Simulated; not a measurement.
The structure in question:

```
Mo
1.0
     3.39336    0.00000    0.00000
     0.00000    3.39336    0.00000
     0.00000    0.00000    3.14200
Mo
2
Direct
  0.00000 0.00000 0.00000
  0.50000 0.50000 0.50000
```

What does this file describe?

Answer. The element is molybdenum. It belongs to space group I4/mmm (No. 139) and has a body-centred tetragonal lattice. The cell holds two atoms. The neighbours of Mo are ten Mo at 2.87 to 3.14 Å. The bonds build a three-dimensional framework.

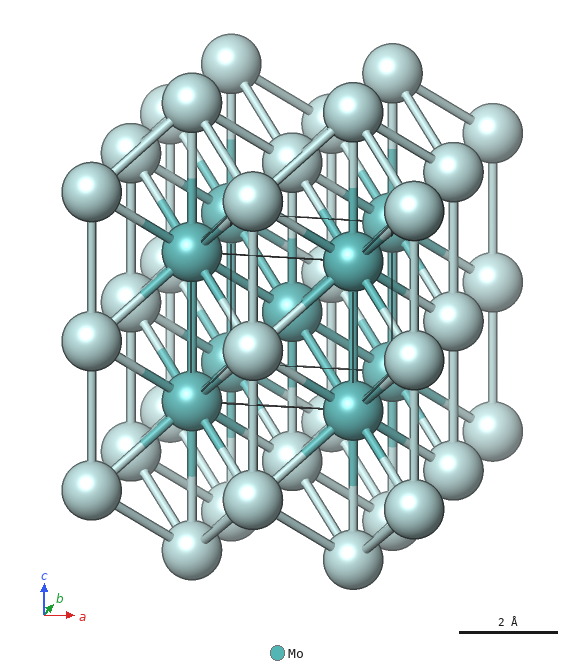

The image is a ball-and-stick drawing of a crystal, viewed slightly off an axis. Lines trace the edges of the conventional unit cell. Periodic images bonded to atoms of the box are shown as well, in fainter colours.

The cell started as a structure as deposited in the Crystallography Open Database. The cell was then strained or its atoms displaced on purpose. An electronic-structure calculation with the program was run on it.

At this level of theory the cell isn't at rest (stretched, at -36 GPa), so its distances can differ from those at equilibrium, the more so the softer the solid.

The LDA single point behind this took 25 s (wall time) on one thread of Intel Xeon at 2.7 GHz, with a peak memory of 0.58 GiB. Command: `dft run input.yaml --threads 1 --pin off --max-ram 2560MiB --backend cpu --events-out ev --progress --plain --runs-dir out`. The host was shared with other jobs. The program was a development build.
